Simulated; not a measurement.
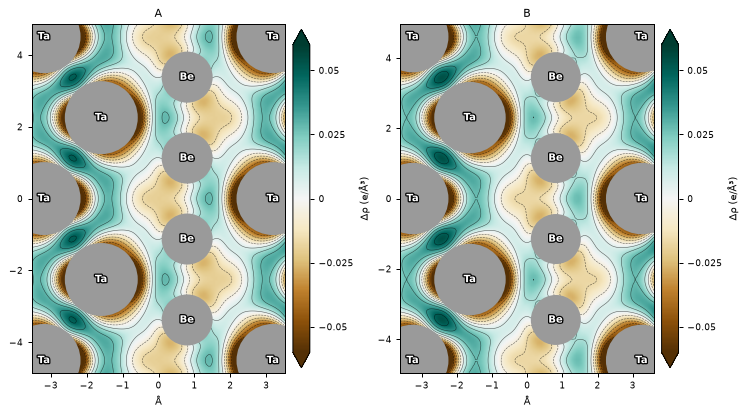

TaBe₂: deformation density on the (101) plane of the conventional cell at two volumes, with the same fractional coordinates and one colour scale. Grey discs cover the cores. Panel A has 94 % of the volume of panel B.

Space group Fd-3m. The cell comes from a database of computed structures, not from a measurement.

All numbers below come from DFT PBE, scalar-relativistic, plane waves, PAW.

How do bonds, bonding charge and pressure respond to this change of volume?

Answer. From B to A, Be–Be goes from 2.30 to 2.26 Å, and Δρ at its midpoint stays at about zero.
- From B to A, Be–Ta goes from 2.70 to 2.64 Å, and Δρ at its midpoint from −0.009 to −0.011 e/Å³.
- From B to A, Ta–Ta goes from 2.82 to 2.76 Å, and Δρ at its midpoint from +0.054 to +0.051 e/Å³.
- The pressure is 1 GPa in B and 13 GPa in A.
- The rearranged charge is 0.13 e an atom in B and 0.13 e in A.

Timing: of two timed runs behind this (inputs of 6 atoms), the shorter took 30 s of wall time and the longer 37 s, on 2 threads of Arm Neoverse V1. The hosts were shared with other jobs. The program was a development build.
